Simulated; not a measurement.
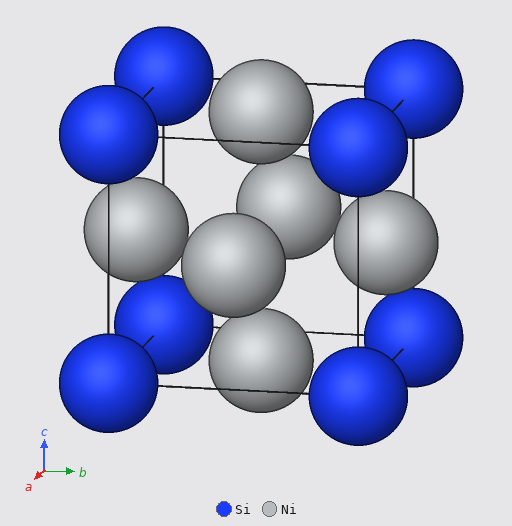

Structure drawing (spheres-only), viewed slightly off an axis. Thin lines show the simulation cell, with boundary atoms drawn in all their periodic places.

```
CELL_PARAMETERS angstrom
3.50627 0.00000 0.00000
0.00000 3.50627 0.00000
0.00000 0.00000 3.50627
ATOMIC_POSITIONS crystal
Si 0.00000 0.00000 0.00000
Ni 0.00000 0.50000 0.50000
Ni 0.50000 0.00000 0.50000
Ni 0.50000 0.50000 0.00000
```

Electronic-structure method: unnamed code, DFT LDA, scalar-relativistic, plane waves, PAW. Parameters: cutoff 420 eV, a 12×12×12 k-point mesh, Gaussian smearing of 0.1 eV, no spin polarisation (a spin-restricted run, not always the ground state). The pressure of the cell is -15 GPa.

### What are the atomic charges by Bader's partition?

Si +0.53 e; Ni -0.18 e.

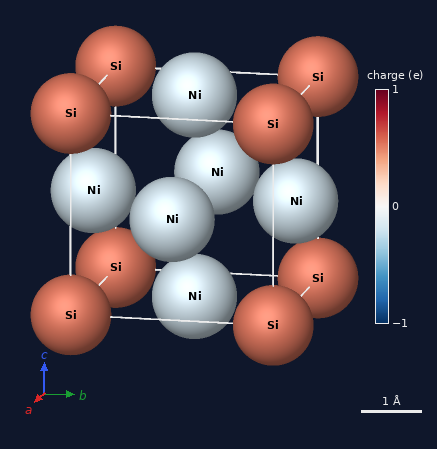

The atoms coloured by those charges.

It goes back to a structure as deposited in the Crystallography Open Database. Earlier steps of the study may have refined or changed the cell and positions. The program was used for an electronic-structure calculation on it.

At this level of theory the cell isn't at rest (stretched, at -15 GPa), so its distances can differ from those at equilibrium, the more so the softer the solid.

Time and hardware: the LDA single point behind this (4 atoms in its input) took 31 s on one thread of Intel Xeon Platinum 8581C (Emerald Rapids), with a peak memory of 0.52 GiB. Launch command: `dft run input.yaml --threads 1 --pin off --max-ram 2560MiB --backend cpu --events-out ev --progress --plain --runs-dir out`. The host was shared with other jobs. The program was a development build.
